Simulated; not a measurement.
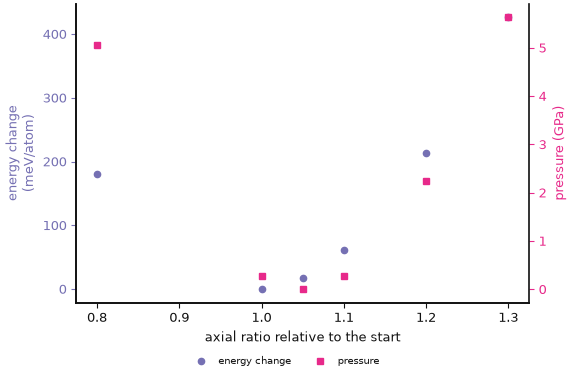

The plot gives the computed energy change and pressure against relative axial ratio for TiAl, space group P-6m2 (No. 187).

The given structure:
```
CELL_PARAMETERS angstrom
2.86726 0.00000 0.00000
-1.43363 2.48312 0.00000
0.00000 0.00000 4.67808
ATOMIC_POSITIONS crystal
Ti 0.00000 0.00000 0.00000
Al 0.33333 0.66667 0.50000
```

Calculation: deformation of a crystal at fixed volume, lengths along the axis scaled against those across it, fractional coordinates fixed, by plane-wave density functional theory with PAW datasets, free energies less that of the undisturbed cell, pressure positive in compression; scalar-relativistic. Level: PBE, no spin polarisation.

| setting | value |
| --- | --- |
| wave cutoff | 420 eV |
| k mesh | 21×21×12 |
| occupations | Gaussian |
| smearing width | 0.15 eV |
| k shift | (0, 0, 0) (mesh steps) |
| start | as given |
| path | axial |
| axis direction | (0, 0, 1) (Cartesian unit vector) |

The points at relative axial ratio 0.85, 0.92 and 0.96 are left out of the plot. What values does the calculation give there?

```json
{"axial ratio relative to the start": "0.85", "energy change (meV/atom)": "95", "pressure (GPa)": "3.478"}
{"axial ratio relative to the start": "0.92", "energy change (meV/atom)": "22", "pressure (GPa)": "1.634"}
{"axial ratio relative to the start": "0.96", "energy change (meV/atom)": "3", "pressure (GPa)": "0.841"}
```

Caveats: reference crystal is not relaxed; the atomic fractions, and in a volume scan the shape, are frozen while scaling, which makes layered, chain and framework solids too stiff.

Run times: 9 of the runs behind this (PBE single point; inputs of 2 atoms) took 10 to 15 s of wall time each (median 11 s), on one thread (processor not recorded). The program was a development build.
